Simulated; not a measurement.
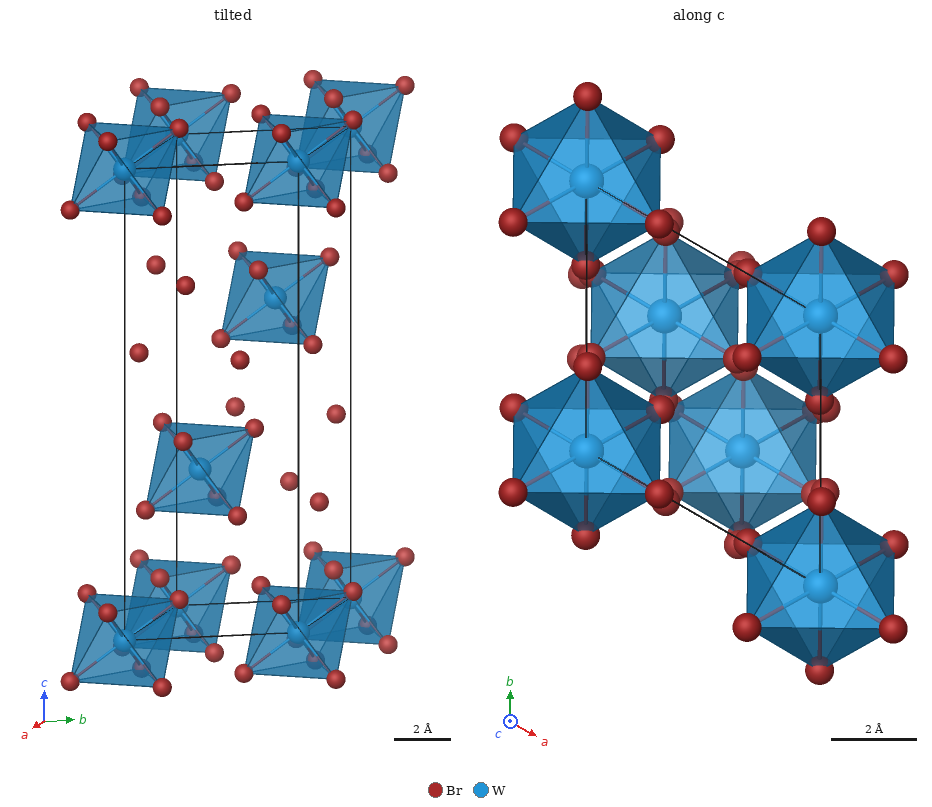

We look at a polyhedral model of the crystal slightly off an axis and along the c axis. Lines trace the edges of the conventional unit cell. Some neighbours outside the box are added.

WBr$_{6}$, space group R-3 (No. 148), a = 6.41 Å, b = 6.41 Å, c = 17.30 Å, α = 90.00°, β = 90.00°, γ = 120.00°.

Calculation details: unnamed code, DFT PBEsol, scalar-relativistic, plane waves, PAW; plane waves up to 420 eV, k-points about 0.19 Å⁻¹ apart, Gaussian smearing of 0.02 eV, no spin polarisation.

Question: What is the electronic character?

Answer: A semiconductor at this level, with a gap of 0.73 eV on the k-mesh (the true edges may lie between mesh points, so the gap can be somewhat smaller).

Provenance: a structure based on an entry of the Materials Project. A relaxation with DFT PBEsol, scalar-relativistic, plane waves, PAW gave the geometry drawn.

Run time: the PBEsol cell relaxation behind this (7 atoms in its input) took 2.1 min on 4 threads of Intel Xeon at 2.5 GHz (Skylake/Cascade Lake), with a peak memory of 0.74 GiB. The host was shared, so the time is rough. The program was a development build.
